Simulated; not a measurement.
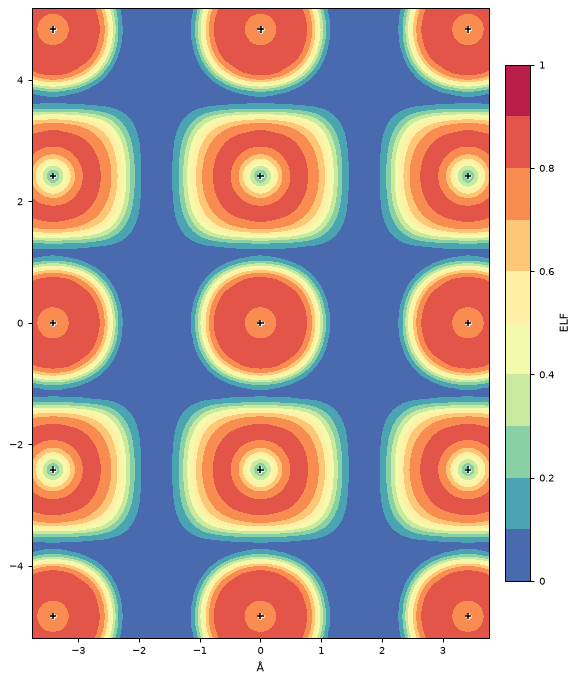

The ELF on a plane through atoms (crosses mark nuclei in the plane).

Method: DFT PBE, scalar-relativistic, plane waves, PAW.

Candidates:
A. CaO, a = 6.83 Å, b = 6.83 Å, c = 6.83 Å, α = 90.01°, β = 120.00°, γ = 119.99°. Space group Fm-3m; a structure from a database of computed crystals, not necessarily the ambient phase.
B. LiZn₁₅S₁₅ (cell charge +1, with a compensating background) (cell with a defect), a = 6.66 Å, b = 9.71 Å, c = 10.18 Å, α = 85.71°, β = 70.89°, γ = 76.78°. 

Question: Which system is this?

Answer: Candidate A: CaO on the (011) plane of the calculation cell, which holds Ca and O. Ca–O (2.42 Å): the ELF is about 0.10 at the midpoint; a largely ionic contact.

Cost: of two timed runs behind this (inputs of 16 to 31 atoms), the shorter took 95 s of wall time and the longer 3.7 min, on 2 to 4 threads of Arm Neoverse V2. The hosts were shared, so the times are rough. The program was a development build.
